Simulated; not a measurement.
# GeSi7: a failed or faulty run and its cure

System: GeSi7 (P-43m, 8 atoms in the cell).
Method of run A: DFT, PBE, plane waves, PAW, PAW set soft_1.

The structure derives from a Materials Project entry. Text and figures count atoms from 1; the logs count them from 0 in places.

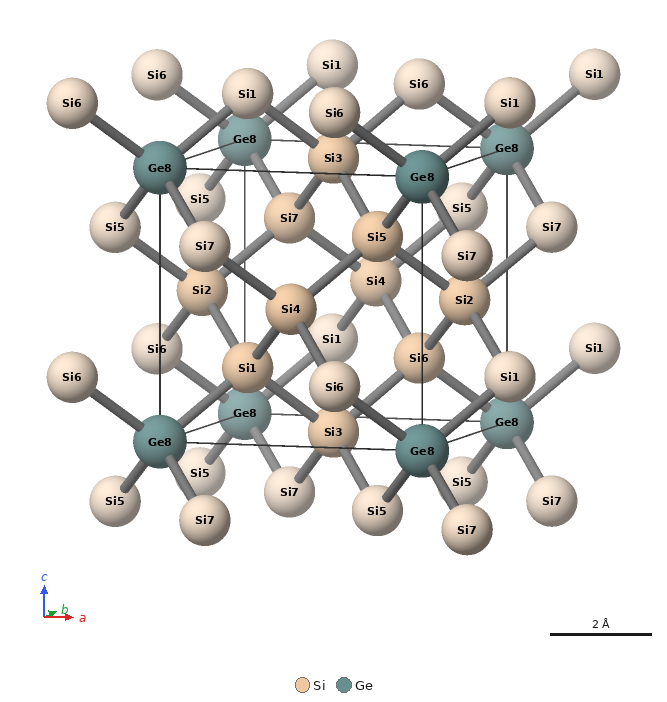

The structure as given in the input (ball-and-stick view of the cell of the calculation, seen slightly off an axis; neighbours outside the cell are drawn fainter; atoms are numbered from 1 in the order of the input). Near neighbours in the crystal (not all of them lie inside the picture): Si has 1 Ge at 2.39 Å and 3 Si at 2.36 Å; Si has 4 Si at 2.36 Å; Ge has 4 Si at 2.39 Å.

**Input, run A**
```yaml
crystal:
  lattice:
    - [5.46539507, 0.0, 0.0]
    - [0.0, 5.46539507, 0.0]
    - [0.0, 0.0, 5.46539507]
  atoms:
    - { symbol: Si, position: [0.25261521, 0.25261521, 0.25261521] }
    - { symbol: Si, position: [0.0, 0.5, 0.5] }
    - { symbol: Si, position: [0.5, 0.5, 0.0] }
    - { symbol: Si, position: [0.5, 0.0, 0.5] }
    - { symbol: Si, position: [0.74738479, 0.25261521, 0.74738479] }
    - { symbol: Si, position: [0.74738479, 0.74738479, 0.25261521] }
    - { symbol: Si, position: [0.25261521, 0.74738479, 0.74738479] }
    - { symbol: Ge, position: [0.0, 0.0, 0.0] }
basis:
  ecutwfc: 420
kpoints:
  mp_grid: { grid: [8, 8, 8] }
hamiltonian:
  xc: pbe
  pseudopotentials: { kind: paw, paw: { folder: soft_1 } }
scf:
  occupations: { method: gaussian, width: 0.02 }
  NELM: 400
  max_iter: 80
output:
  forces: true
  eigenvalues: true
  stress: true
relax:
  adjacent_minimum: "off"
  f_tol: 0.005
  max_steps: 80
  cell: { stress_tol: 0.05 }
```

Launched with:
```bash
dft run input.yaml --threads 4 --pin off --max-ram 8192MiB --backend cpu --events-out ev --progress --plain --runs-dir out
```

Hardware: 4 threads of Arm Neoverse V1, 24 GiB of memory available, shared host.

**Output (run A)**
```
Error: YAML parse error: error: line 24 column 3: unknown field `NELM`, expected one of max_iter, algorithm, n_extra_bands, self_checks, convergence, lower_state_search, omitted_lower_state_checks, lower_solution_reach, mixing, occupations, eigensolver, initial_density, exx
  --> <input>:24:3
   |
22 | scf:
23 |   occupations: { method: gaussian, width: 0.02 }
24 |   NELM: 400
   |   ^ unknown field `NELM`, expected one of max_iter, algorithm, n_extra_bands, self_checks, convergence, lower_state_search, omitted_lower_state_checks, lower_solution_reach, mixing, occupations, eigensolver, initial_density, exx
25 |   max_iter: 80
26 | output:
   |
```

**What should be changed in this input?**

This input holds a deliberate fault: a keyword of another program (`scf.NELM`). The program refused the input: “YAML parse error: error: line 24 column 3: unknown field `NELM`, expected one of max_iter, algorithm, n_extra_bands, self_checks, convergence, lower_state_search, omitted_lower_state_checks, lower_solution_reach, mixing, occupations, eigensolver, initial_density, exx --> <input>:24:3 | 22 | scf: 23 | occupations: { …”

A run of the same system that converges differs from this input as follows (lines with − go, lines with + come):
```diff
-  NELM: 400
-  max_iter: 80
```

**Output, shortened to warnings, some set-up lines, iterations and results (run B)**
```
Basis set: ecut = 420 eV, 3191 PW (Γ), exchange–correlation on 80×80×80 points (8 copies of the dense FFT grid, shifted against one another)
Symmetry: 24 space group operations
k-points: 35 of 512 (time reversal used)
Initial density: superposition of atomic densities (chi_scale 0.1, normalization cell, long waves kept (reshape's long-wave potential 0.01 eV rms))
[...]
SCF iter   1: F=—  HF=-8746.250541 eV  |F-HF|=—  |Δ(HF+E_count)|=         —  Δρ=4.50e-2  dr2=3.05e0  ethr=3.10e-3  ⟨swp⟩=8.9  Hψ=5777  notcnv=0
SCF iter   2: F=—  HF=-8745.799846 eV  |F-HF|=—  |Δ(HF+E_count)|=   4.51e-1  Δρ=2.63e-2  dr2=1.08e0  ethr=3.10e-3  ⟨swp⟩=2.1  Hψ=1464  notcnv=0  defer=75
SCF iter   3: F=—  HF=-8745.594303 eV  |F-HF|=—  |Δ(HF+E_count)|=   2.06e-1  Δρ=2.85e-3  dr2=1.43e-2  ethr=2.56e-3  ⟨swp⟩=3.2  Hψ=1833  notcnv=0  defer=89
SCF iter   4: F=—  HF=-8745.588724 eV  |F-HF|=—  |Δ(HF+E_count)|=   5.58e-3  Δρ=1.69e-3  dr2=5.53e-3  ethr=3.41e-5  ⟨swp⟩=2.8  Hψ=1891  notcnv=0  defer=104
SCF iter   5: F=—  HF=-8745.593148 eV  |F-HF|=—  |Δ(HF+E_count)|=   4.42e-3  Δρ=5.19e-4  dr2=5.82e-4  ethr=1.32e-5  ⟨swp⟩=2.0  Hψ=1822  notcnv=0  defer=104
[... 20 lines ...]
SCF iter   4: F=—  HF=-8745.611275 eV  |F-HF|=—  |Δ(HF+E_count)|=   3.34e-9  Δρ=7.46e-7  dr2=4.30e-10  ethr=6.02e-12  ⟨swp⟩=2.1  Hψ=1616  notcnv=0
SCF iter   5: F=—  HF=-8745.611275 eV  |F-HF|=—  |Δ(HF+E_count)|=   1.05e-8  Δρ=1.78e-7  dr2=4.78e-11  ethr=1.00e-12  ⟨swp⟩=5.6  Hψ=3871  notcnv=0
SCF iter   6: F=-8745.611275 eV  HF=-8745.611275 eV  |F-HF|=2.55e-11  |Δ(HF+E_count)|=  6.91e-11  Δρ=6.65e-8  dr2=6.63e-12  ethr=1.00e-12  ⟨swp⟩=4.0  Hψ=3365  notcnv=0
SCF 4 converged in 6 iterations: F = -8745.611275 eV  dr2 = 6.63e-12
relax step   4: F+E_penalty+E_count = -8745.61127484 eV  Δ(F+E_penalty+E_count) = -1.334e-4 eV  max|allowed force component| = 3.271e-3 eV/Å  Δτ_max = 0.0000 Å  P = +0.006 …
basis re-selected at this cell: Δ(F+E_penalty+E_count) = -1.334e-4 eV, ΔP = +0.000 GPa vs the last step (what re-selecting the basis moved, of the pressure what is left beyond the Pulay correction that the steps carried, after the strain that the cell walked since its last selection, with what the …
SCF converged after 6 iterations
Free energy (F): -8745.611275 eV
Harris-Foulkes:  -8745.611275 eV  (|F-HF|=2.55e-11)
Internal energy: -8745.611275 eV  (E = F + TS)
E sigma→0 (E₀):  -8745.611275 eV
Fermi energy:    6.507088 eV
--- Per-component energies (eV) ---
  E_band       = -138.847303
  E_kinetic    = 374.482911
  E_local      = -2991.861899  (includes V_loc(G=0)·N_el)
  E_nonlocal   = 376.676742
  E_hartree    = 1401.248782
  E_xc         = -465.224234
  E_vxc        = -397.240931  (∫ρ·V_xc dr)
  E_paw        = -5594.573014  (= ΣΔE_a)
  E_vpaw       = -303.401947  (= ΣTr[D̂ρ^β])
  E_aug_tail   = 0.000292  (compensation charges beyond the density's cutoff)
  E_ewald      = -1846.360855
  E_smearing   = -0.000000  (= −TS)
  E_closure    = -0.000000  (closes the sum)
  Σ components = -8745.611275   (vs F -8745.611275, Δ=0.00e0)
--- Forces (eV/Å), atoms counted from 1 ---
  atom   1  Si     0.00327105     0.00327105     0.00327105
  atom   2  Si     0.00000000     0.00000000    -0.00000000
  atom   3  Si     0.00000000     0.00000000    -0.00000000
  atom   4  Si     0.00000000     0.00000000    -0.00000000
  atom   5  Si    -0.00327105     0.00327105    -0.00327105
  atom   6  Si    -0.00327105    -0.00327105     0.00327105
  atom   7  Si     0.00327105    -0.00327105    -0.00327105
  atom   8  Ge     0.00000000     0.00000000    -0.00000000
  max |Σ_I F_I| component: 6.48e-17 eV/Å
--- Stress (GPa, compression-positive) ---
        0.005894      -0.000000       0.000000
       -0.000000       0.005894       0.000000
        0.000000       0.000000       0.005894
  P = ⅓ Tr σ = 0.0059 GPa (0.059 kbar)
--- Relaxed structure (3 steps of the walk, 3 accepted, 1 SCFs on fresh bases) ---
  F+E_penalty+E_count = -8745.61127484 eV   max|allowed force component| = 3.271e-3 eV/Å   (the final SCF, on the basis selected at the relaxed cell)
  cell:  # Å, volume = 166.4202 Å³
    - [5.500498134060299, 1.6691392851356043e-33, -1.4123486258839729e-33]
    - [1.2839532962581578e-34, 5.500498134060299, -2.3111159332646827e-33]
[...]
```

**The two runs side by side**

| quantity | run A | run B |
| --- | --- | --- |
| outcome | refused | converged |
| free energy per atom (eV) | – | −1093.2014 |
| gap on the mesh (eV) | – | 0.42 |
| pressure (GPa) | – | 0.01 |
| volume per atom (Å³) | – | 20.80 |
| largest force (eV/Å) | – | 0.006 |
| SCF iterations | – | 22 |
| irreducible k-points | – | 35 |
